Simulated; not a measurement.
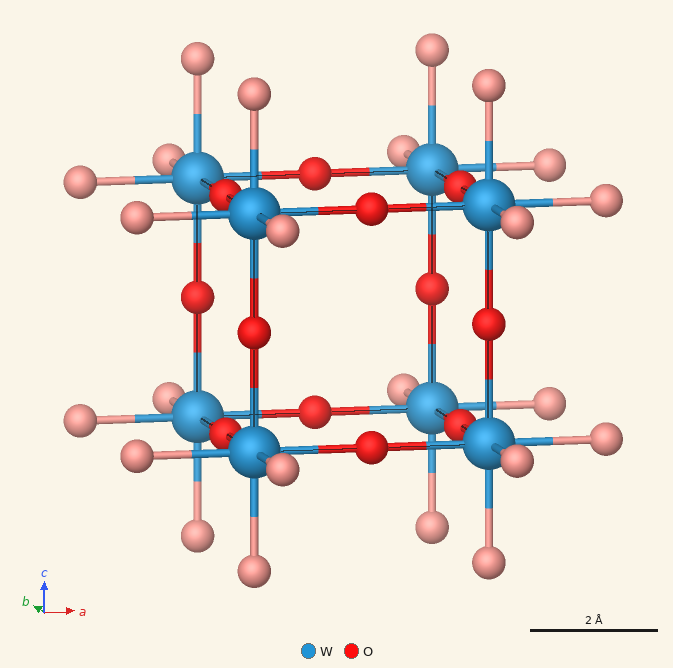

Ball-and-stick representation of a periodic structure, projected slightly off an axis. The parallelepiped is the conventional unit cell. Outside the box, the atoms bonded to those within are drawn, in fainter colours. Cell: a = 3.827 Å, b = 3.827 Å, c = 3.827 Å, α = 90.00°, β = 90.00°, γ = 90.00°.

In words:

- The stoichiometry is WO$_{3}$.
- The structure has Pm-3m (No. 221) symmetry and a primitive cubic lattice.
- The structure is of the kind named ReO₃ type.
- Counting shared atoms by their share gives 1 W, 3 O, or 4 atoms.
- The W atoms are each bonded to six O in an octahedral arrangement at about 1.9 Å. O sits among two W in a linear arrangement at about 1.9 Å.
- The bonds build a three-dimensional framework.

It goes back to a structure listed in the Materials Project. Earlier steps of the study may have refined or changed the cell and positions. A calculation with the program used it as input.

A run of the PBE+U single point behind this (32 atoms in its input) needed 17 s on 4 threads of Arm Neoverse N1, with a peak memory of 1.6 GiB. The host was shared, so the time is rough. The program was a development build.
